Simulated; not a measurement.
System: ZrW₂, space group Fd-3m (No. 227).

Input of the run:
```
crystal:
  lattice:
    - [0.0, 3.7899618628, 3.7899618628]
    - [3.7899618628, 0.0, 3.7899618628]
    - [3.7899618628, 3.7899618628, 0.0]
  atoms:
    - { symbol: Zr, position: [0.5, 0.5, 0.5] }
    - { symbol: Zr, position: [0.75, 0.75, 0.75] }
    - { symbol: W, position: [0.125, 0.125, 0.125] }
    - { symbol: W, position: [0.625, 0.125, 0.125] }
    - { symbol: W, position: [0.125, 0.125, 0.625] }
    - { symbol: W, position: [0.125, 0.625, 0.125] }
basis:
  ecutwfc: 420
kpoints:
  mp_grid: { grid: [8, 8, 8] }
hamiltonian:
  xc: pbesol
scf:
  occupations: { method: fermi_dirac, width: 0.15 }
output:
  eigenvalues: true
phonons:
  method: dfpt
  eigenvectors: true
```

Computed with an electronic-structure code: harmonic phonon frequencies at the zone centre with atoms at rest in the given cell, without the long-range term of polar modes, the three translations left out, imaginary frequencies are negative; plane waves with PAW datasets, Γ-centred k mesh. Level: PBEsol, no spin polarisation.

```csv
setting,value
wave cutoff,420 eV
k mesh,8×8×8
occupations,Fermi–Dirac
smearing width,0.15 eV
pressure,0 GPa
phonon method,linear response
```

What does the calculation give for the zone-centre optical phonon frequencies (the three acoustic modes are left out)?

No frequency is imaginary, so the structure is stable to these displacements (zone-boundary modes weren't tested here). The highest mode lies at 265.0 cm⁻¹. The optical modes lie at 133.2 (×3), 164.1 (×3), 170.1 (×2), 201.8 (×3), 205.8 (×3), 265.0 cm⁻¹.

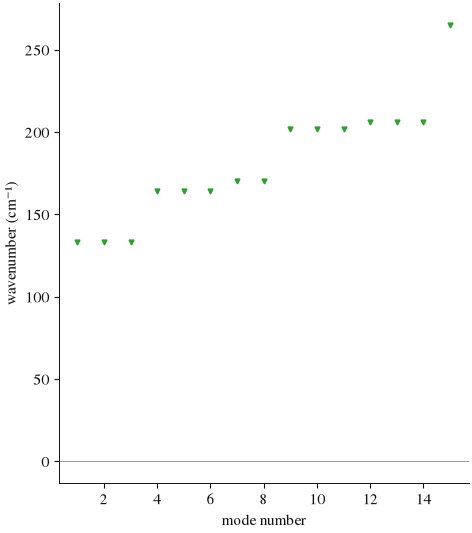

Caveats: metal sensitive to the k mesh.

The PBEsol phonon run behind this took 98 s of wall time on 2 threads (processor not recorded). The program was a development build.
